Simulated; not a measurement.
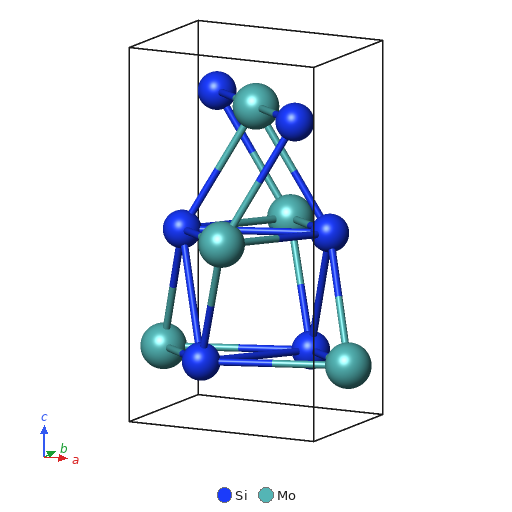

System: Si₂Mo, space group P6_222 (No. 180). The picture shows the cell.

The given structure:
```yaml
crystal:
  lattice:
    - [4.57444, 0.00000, 0.00000]
    - [-2.28722, 3.96158, 0.00000]
    - [0.00000, 0.00000, 6.56656]
  atoms:
    - { symbol: Si, position: [0.16417, 0.83583, 0.83333] }
    - { symbol: Si, position: [0.32834, 0.16417, 0.16667] }
    - { symbol: Si, position: [0.83583, 0.67166, 0.50000] }
    - { symbol: Si, position: [0.83583, 0.16417, 0.83333] }
    - { symbol: Si, position: [0.67166, 0.83583, 0.16667] }
    - { symbol: Si, position: [0.16417, 0.32834, 0.50000] }
    - { symbol: Mo, position: [0.50000, 0.00000, 0.50000] }
    - { symbol: Mo, position: [0.00000, 0.50000, 0.16667] }
    - { symbol: Mo, position: [0.50000, 0.50000, 0.83333] }
```

How it was computed, with an electronic-structure code: all atoms of one element of a crystal moved along a line, all else fixed, by plane-wave density functional theory with PAW datasets, free energies less that of the undisturbed cell, pressure positive in compression; scalar-relativistic. Level: PBEsol, no spin polarisation.

wave cutoff 420 eV; k mesh 12×12×6; occupations Gaussian; smearing width 0.15 eV; k shift (0, 0, 0) (mesh steps); start relaxed; moved element Si; direction (0, 0, 1) (Cartesian unit vector).

The points at displacement −0.375, −0.125, 0.25 and 0.5 follow from computed ones by symmetry.

Predict the energy change, force along the direction (sum over moved atoms) and pressure against displacement. The displacement takes the values −0.5000, −0.3750, −0.2500, −0.1250, 0.0000, 0.1250, 0.2500, 0.3750, 0.4375, 0.5000 Å.

The energy rises on both sides of the starting structure, which is therefore the lowest of these points. The energy change is 5.65 eV/cell at displacement −0.5000 Å and 5.65 eV/cell at 0.5000 Å; the lowest computed point is at displacement 0.0000 Å (0.00 eV/cell), and no other minimum shows. The force along the direction (sum over moved atoms) falls from 26.8 eV/Å at displacement −0.5000 Å to −26.8 eV/Å at 0.5000 Å, and changes sign near 0.00 Å. The pressure goes from 21.8 GPa at displacement −0.5000 Å to 21.8 GPa at 0.5000 Å, not monotonically, with a low of 0.0 GPa at 0.0000 Å.

| displacement (Å) | energy change (eV/cell) | force along the direction (sum over moved atoms) (eV/Å) | pressure (GPa) |
| --- | --- | --- | --- |
| −0.5000 | 5.65 | 26.8 | 21.8 |
| −0.3750 | 2.91 | 17.4 | 12.0 |
| −0.2500 | 1.21 | 10.2 | 5.2 |
| −0.1250 | 0.29 | 4.7 | 1.3 |
| 0.0000 | 0.00 | 0.0 | 0.0 |
| 0.1250 | 0.29 | −4.7 | 1.3 |
| 0.2500 | 1.21 | −10.2 | 5.2 |
| 0.3750 | 2.91 | −17.4 | 12.0 |
| 0.4375 | 4.13 | −21.8 | 16.5 |
| 0.5000 | 5.65 | −26.8 | 21.8 |

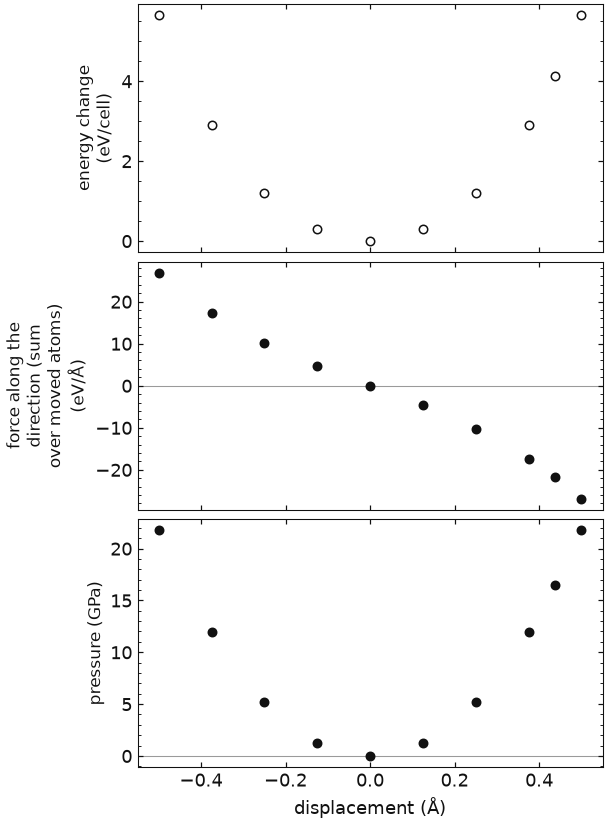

Cost: 6 of the runs behind this (PBEsol single point; inputs of 9 atoms) needed 34 to 48 s of wall time each (median 36 s), on 2 threads of Intel Xeon at 2.5 GHz (Skylake/Cascade Lake). Launch command: `dft run input.yaml --threads 2 --pin off --max-ram 5120MiB --backend cpu --events-out ev --progress --plain --runs-dir out`. The hosts were shared with other jobs. The program was a development build.
